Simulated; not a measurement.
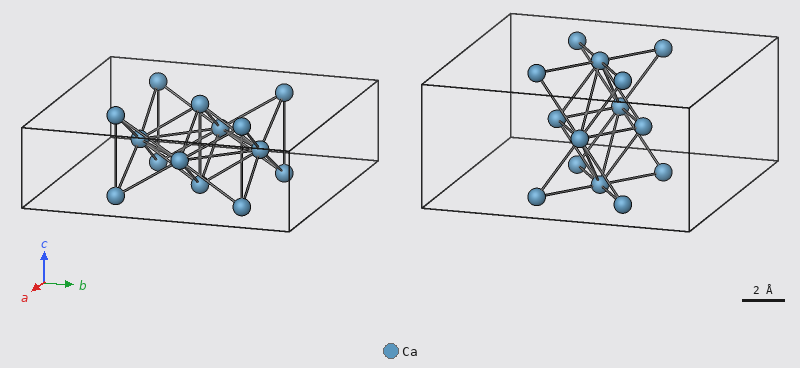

Two geometries of a wire of composition Ca, drawn at one scale. One is the start of a relaxation, the other its converged end. The picture is a ball-and-stick view of the cell of the calculation, with the vacuum cut short, seen slightly off an axis.

Method: DFT PBEsol, scalar-relativistic, plane waves, PAW. Settings: plane-wave cutoff 420 eV; k-point mesh 1 × 1 × 6; occupations gaussian; smearing width 0.05 eV; no spin polarisation; cell relaxed at fixed a, b, alpha, beta, gamma; force threshold 0.02 eV/Å; at most 45 steps.

Question: Which one is relaxed?

Answer: The left one is the relaxed one. Case: wire along [1 1 0], 9 atoms a period. The largest moves relative to the layer's centre, 1.01 Å, are those of Ca atoms. Along the periodic axis the drawn cell goes c 6.114 → 3.980 Å (−34.9 %). Some distances before and after: Ca–Ca 6.114 → 3.980 Å, Ca–Ca 3.744 → 4.499 Å, Ca–Ca 4.323 → 3.668 Å, Ca–Ca 3.744 → 4.313 Å. Among the angles between lasting bonds that change: Ca–Ca–Ca 109.5° → 64.3°, Ca–Ca–Ca 109.5° → 66.8°, Ca–Ca–Ca 109.5° → 91.2°. After 13 accepted moves (14 points after the start) the energy has fallen by 1.551 eV per cell of the calculation. The largest force component goes from 0.32 to 0.0038 eV/Å. The SCF was repeated once at an unchanged geometry on a basis and grid sized afresh for the cell, which shifted the energy by 0.4 meV per cell of the calculation at most. The run took 110 s on 4 threads of Intel(R) Xeon(R) Platinum 8259CL CPU @ 2.50GHz (Skylake/Cascade Lake) (shared host), peak memory 1.8 GiB.

Limits of the set-up: the k-point mesh may be coarse for a cell with partly filled bands.
